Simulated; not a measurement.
ZnO: several calculations on one system

**1. Relaxation**

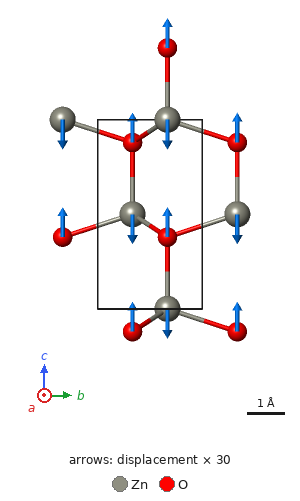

A relaxation of crystalline ZnO (set up in P6_3mc). The starting structure is drawn; blue arrows show the displacements (the part carried along by the change of the cell is left out), magnified 30 times.

Style: ball-and-stick. Shown: the cell of the calculation, along the a axis.

Case: biaxial strain in the a-b plane of +2.0 %; c and atoms relaxed.

These are results of DFT PBEsol, scalar-relativistic, plane waves, PAW, not measurements.

The input:
```yaml
crystal:
  lattice:
    - [3.2951270871, 0.0, 0.0]
    - [-1.6475635436, 2.8536637662, 0.0]
    - [0.0, 0.0, 5.1513690556]
  atoms:
    - { symbol: Zn, position: [0.6666666667, 0.3333333333, 0.5006385776] }
    - { symbol: Zn, position: [0.3333333333, 0.6666666667, 0.0006385776] }
    - { symbol: O, position: [0.6666666667, 0.3333333333, 0.8796714224] }
    - { symbol: O, position: [0.3333333333, 0.6666666667, 0.3796714224] }
basis:
  ecutwfc: 420
kpoints:
  mp_grid: { grid: [9, 9, 6] }
hamiltonian:
  xc: pbesol
scf:
  occupations: { method: gaussian, width: 0.02 }
output:
  forces: true
  stress: true
  eigenvalues: true
relax:
  adjacent_minimum: "off"
  f_tol: 0.008
  max_steps: 40
  cell: { stress_tol: 0.015, fix: [a, b, gamma] }
```

Launched with:
```bash
dft run input.yaml --threads 1 --pin off --max-ram 2560MiB --backend cpu --events-out ev --progress --plain --runs-dir out
```

Describe the change and its energy.

The largest moves relative to the cell, 0.027 Å, are those of Zn1, Zn2, O3 and O4. O3 goes along +c. Largest moves by element: O 0.027 Å, Zn 0.027 Å. The drawn cell changes as follows: a = b unchanged at 3.295 Å, c 5.151 → 5.105 Å (−0.9 %); the volume changes by −0.9 %. Some distances before and after: Zn1–O3 1.953 → 1.989 Å, Zn1–O4 2.002 → 1.984 Å. The space group stays P6_3mc (No. 186). The energy falls by 3.2 meV per atom in 5 accepted moves (7 points after the start). Largest force component: 0.26 eV/Å at the start, 0.0001 eV/Å at the end. The pressure goes from −3.60 to −2.78 GPa. The SCF was repeated twice at an unchanged geometry on a basis and grid sized afresh for the cell, which shifted the energy by 0.5 meV per atom at most. Cost: 53 s on 1 thread of Arm Neoverse V1, on a shared host, peak memory 0.31 GiB.

**2. Relaxation**

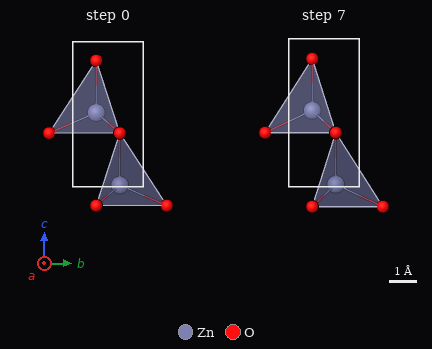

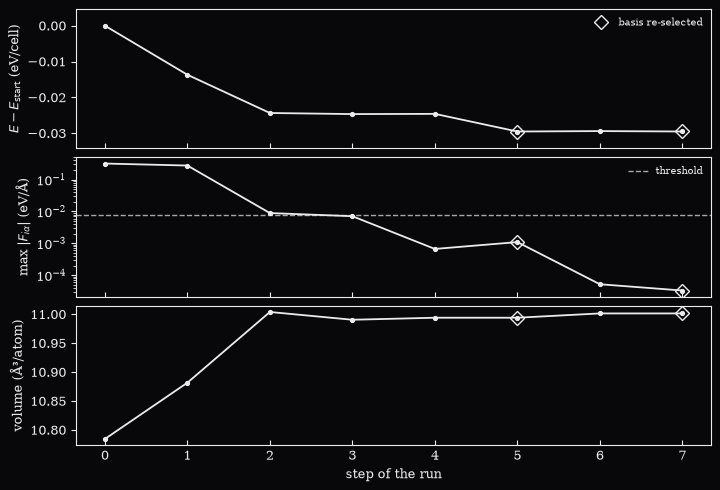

First and last geometry of a relaxation of a crystal of ZnO (set up in P6_3mc), with the history of the run. The picture is a polyhedral view of the cell of the calculation, seen along the a axis.

Case: biaxial strain in the a-b plane of -6.0 %; c and atoms relaxed.

Level of theory: DFT PBEsol, scalar-relativistic, plane waves, PAW. (plane-wave cutoff 420 eV; k-point mesh 9 × 9 × 6; occupations gaussian; smearing width 0.02 eV; no spin polarisation; cell relaxed at fixed a, b, gamma; force threshold 0.008 eV/Å; at most 40 steps)

Question: Read the history and describe the run.

Answer: It converged. The largest moves relative to the cell, 0.026 Å, are those of Zn and O atoms. By element the largest moves are O 0.026 Å, Zn 0.026 Å. The drawn cell changes as follows: a = b unchanged at 3.037 Å, c 5.402 → 5.510 Å (+2.0 %); the volume changes by +2.0 %. Among the contacts that change: O–Zn 1.912 → 1.940 Å, O–Zn 1.938 → 1.925 Å. Bond angles that change, for instance: O–Zn–O 105.1° → 103.0°, Zn–O–Zn 105.1° → 103.0°. The space group stays P6_3mc (No. 186). After 5 accepted moves (7 points after the start) the energy has fallen by 29.5 meV per cell of the calculation. Largest force component: 0.32 eV/Å at the start, under 0.0001 eV/Å at the end. Pressure: 14.29 GPa at the start and 9.15 GPa at the end. At 2 points the geometry stayed and the basis and grid were re-selected for the new cell (energy shift of 4.9 meV per cell of the calculation at most each time).

```csv
step,"E − E(0), meV/atom","largest force component, eV/Å","pressure, GPa","volume, Å³/atom",note
0,0.00,0.3195,14.29,10.784,
1,-3.42,0.2765,12.07,10.882,
2,-6.09,0.0089,8.94,11.004,
3,-6.16,0.0071,9.19,10.990,
4,-6.15,0.0007,9.13,10.994,
5,-7.38,0.0011,9.30,10.994,"same geometry, new basis"
6,-7.35,0.0001,9.15,11.001,
7,-7.38,0.0000,9.15,11.001,"same geometry, new basis"
```

**3. Series**

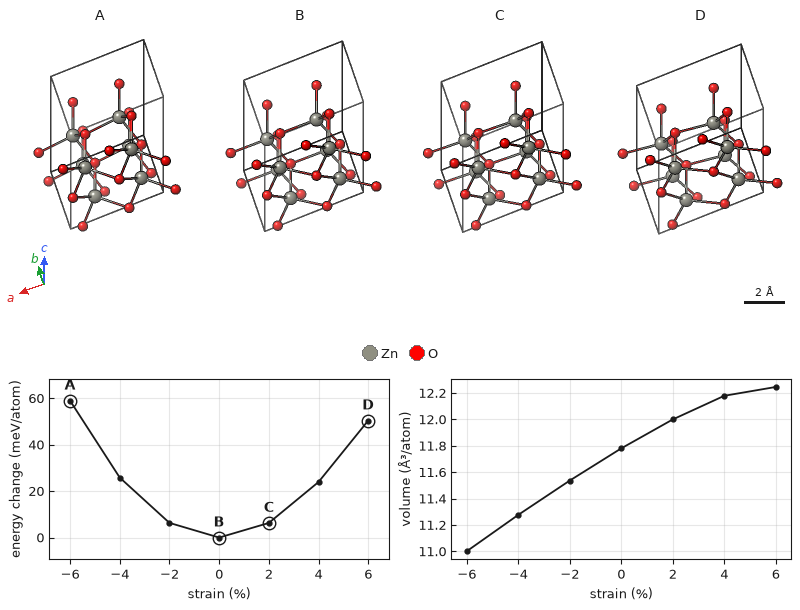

Members of a series of calculations on a crystal of ZnO (set up in P6_3mc), marked on the first curve. The picture is a ball-and-stick view of the cell of the calculation, repeated to show the pattern, seen from a free direction.

The calculation used DFT PBEsol, scalar-relativistic, plane waves, PAW. (plane-wave cutoff 420 eV; k-point mesh 9 × 9 × 6; occupations gaussian; smearing width 0.02 eV; no spin polarisation)

> Describe the series.

Biaxial strain in the a–b plane, c and atoms relaxed. A (strain −6.0 %): energy change 59.0 meV/atom, volume 11.00 Å³ per atom. B (strain 0.0 %): energy change 0.0 meV/atom, volume 11.78 Å³ per atom. C (strain 2.0 %): energy change 6.3 meV/atom, volume 12.00 Å³ per atom. D (strain 6.0 %): energy change 50.4 meV/atom, volume 12.25 Å³ per atom. The rest compares A with D. The drawn cell changes as follows: a = b 6.073 → 6.849 Å (+12.8 %), c 5.510 → 4.824 Å (−12.5 %); the volume changes by +11.3 %. Among the bonded contacts that change: O–Zn 1.925 → 2.013 Å, O–Zn 1.940 → 2.017 Å.
